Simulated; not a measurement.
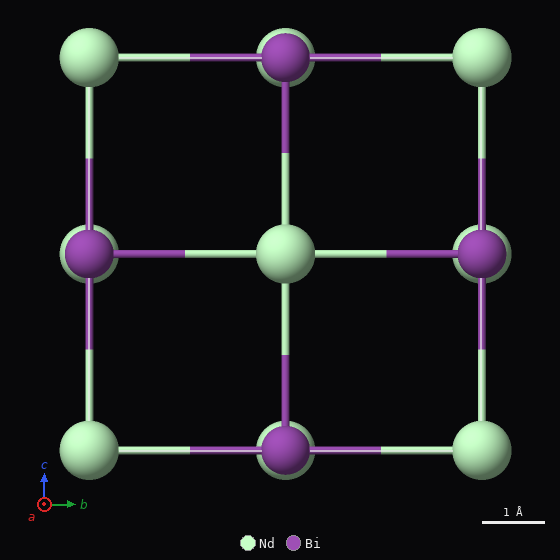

Figure: ball-and-stick view along the a axis. Lines trace the edges of the conventional unit cell.

The lattice constants are a = 6.37 Å, b = 6.37 Å, c = 6.37 Å, α = 90.00°, β = 90.00°, γ = 90.00°.

The composition is NdBi.

Which Bravais lattice does it have?

Answer. Face-centred cubic.

What does the coordination shell of Bi look like?

Answer. Six Nd in an octahedral arrangement at about 3.2 Å.

How far does the bonding extend?

Answer. The bonds build a three-dimensional framework.

Note that this is a structure as deposited in the Crystallography Open Database, scaled to 97.6 % of the listed volume, and that it hasn't been relaxed. It went into a calculation with the program.

At this level of theory the cell isn't at rest (compressed, at 5 GPa), so its distances can differ from those at equilibrium, the more so the softer the solid.

The run behind this (4 atoms in its input) took 7.1 min (wall time) on one thread (processor not recorded). The program was a development build.
